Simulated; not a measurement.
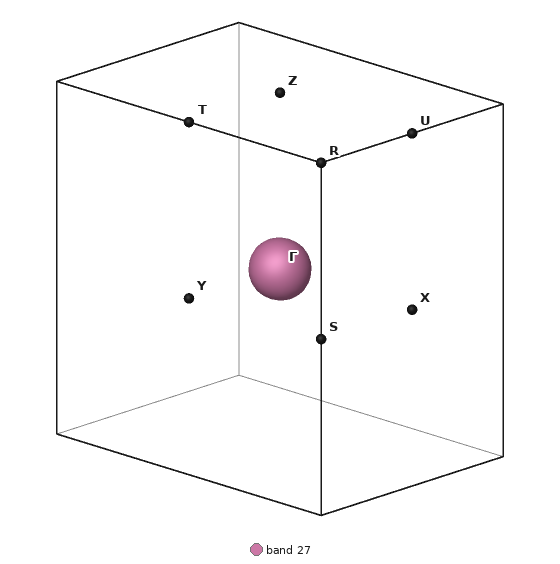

Constant-energy surfaces of CsI in space group Pmmn, 0.10 eV above the conduction-band minimum (one colour a band).

Method: DFT PBE, scalar-relativistic, plane waves, PAW; levels and slopes on a dense k mesh at the converged density. No spin polarisation. Mesh 18×14×18, interpolated with the band slopes. Unrelaxed database geometry. The cell comes from a database of computed structures, not from a measurement.

Masses come from a second pass at points close to the extrema; at the energies drawn a band may no longer be parabolic.

### Describe the band extrema that these surfaces surround.

Band 27 forms the conduction edge. Within this energy: one minimum at Γ, principal masses 0.35, 0.35 and 0.36 mₑ.

### And the gap?

The gap is direct, 3.90 eV at this level of theory (semilocal functionals give gaps that are too small, and can reorder valleys that lie close).

Spin-orbit coupling, left out here, can change the gap, its kind, the place of the band edges and the masses, since the compound holds Cs and I.

Timing: the run behind this (4 atoms in its input) took 7.6 min on one thread of Arm Neoverse V1, with a peak memory of 2.6 GiB. Launch command: `dft run input.yaml --threads 1 --pin off --max-ram 3072MiB --backend cpu --events-out ev --progress --plain --runs-dir out`. The host was shared, and the program was a development build.
